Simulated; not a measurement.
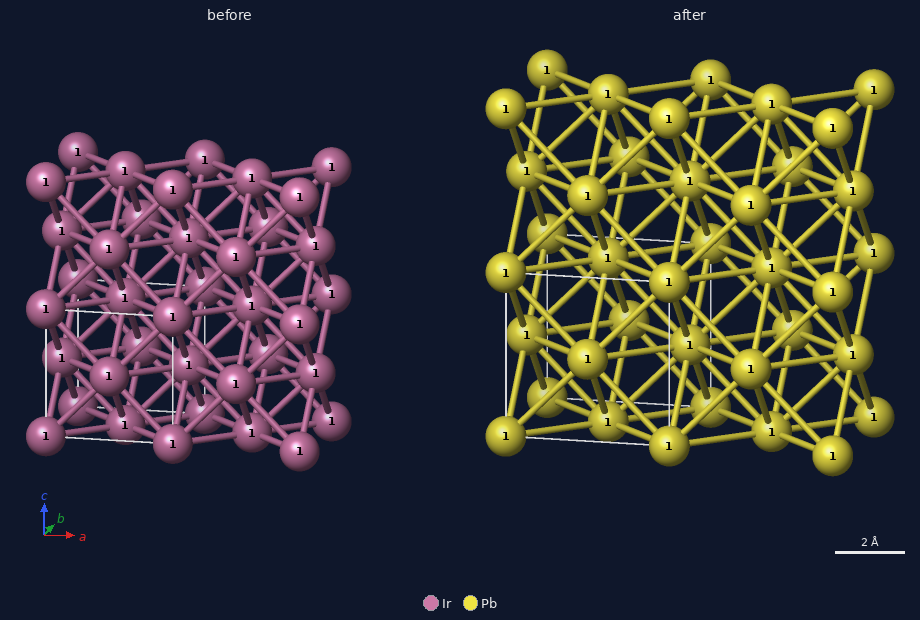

Left: crystalline Ir (set up in Fm-3m). Right: the same structure after one change, at the same scale. A ball-and-stick model of the conventional cell (4 times the calculation's cell), repeated 2 × 1 × 2 with one cell outlined, seen slightly off an axis. Lengths and directions refer to the drawn axes.

Level of theory: DFT PBEsol, scalar-relativistic, plane waves, PAW. Settings: plane-wave cutoff 420 eV; occupations gaussian; smearing width 0.1 eV; no spin polarisation. The k-mesh is chosen for each cell (18×18×18, 14×14×14).

### What was changed?

Every iridium atom is replaced by lead, which gives Pb. Cell and atoms are relaxed again (to zero pressure within 0.1 GPa, forces under 0.01 eV/Å).

### What does the change do?

The volume per atom goes from 14.05 to 30.04 Å³. It is metallic before and after. The drawn cell changes as follows: a = b = c 3.830 → 4.934 Å (+28.8 %); the volume changes by +113.8 %. The space group stays Fm-3m (No. 225).

Cost: of two of the runs behind this (PBEsol cell relaxation), the shorter took 5.3 s of wall time and the longer 13 s, on one thread of Arm Neoverse V1 or Arm Neoverse V2. The hosts were shared, and the program was a development build.
